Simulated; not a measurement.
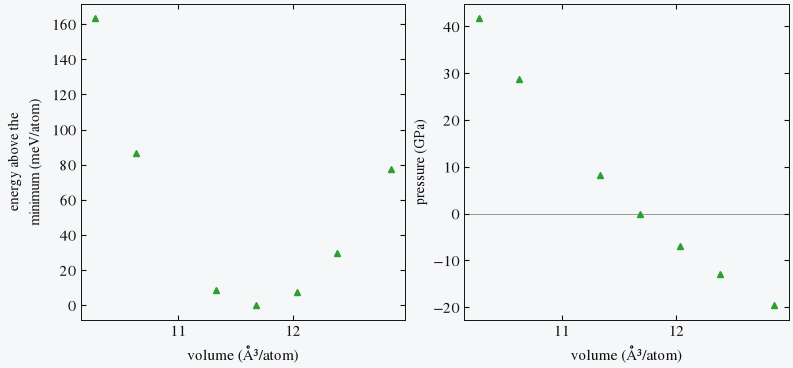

The picture above shows the energy above the minimum and pressure against volume for Cr, space group P6_3/mmc (No. 194).

Starting cell:
```
Cr
1.0
     2.45589    0.00000    0.00000
    -1.22794    2.12686    0.00000
     0.00000    0.00000    4.47298
Cr
2
Direct
  0.33333 0.66667 0.25000
  0.66667 0.33333 0.75000
```

How it was computed, with an electronic-structure code: third-order Birch-Murnaghan fit to density functional energies at scaled volumes of the given relaxed cell, shape and atoms relaxed at each volume (as far as symmetry leaves them free); energies count from the fitted minimum; plane waves with PAW datasets, Γ-centred k mesh. Level: r2SCAN, no spin polarisation.

| setting | value |
| --- | --- |
| wave cutoff | 500 eV |
| k mesh | 18×18×10 |
| occupations | Gaussian |
| smearing width | 0.1 eV |

The point at volume 10.981 Å³/atom is left out of the plot. What does the calculation give there?

| volume (Å³/atom) | energy above the minimum (meV/atom) | pressure (GPa) |
| --- | --- | --- |
| 10.981 | 36.4 | 17.66 |

Limits of the calculation: no spin polarisation, a magnetic state may lie lower.

Wall times with 2 atoms in the input, where recorded: r2SCAN cell relaxation, 43 s; r2SCAN fixed-volume relaxation (7 runs), 38 to 47 s each. They ran on one thread of Arm Neoverse V1. The times give a sense of scale, and aren't a controlled comparison. The hosts were shared, so the times are rough. The program was a development build.
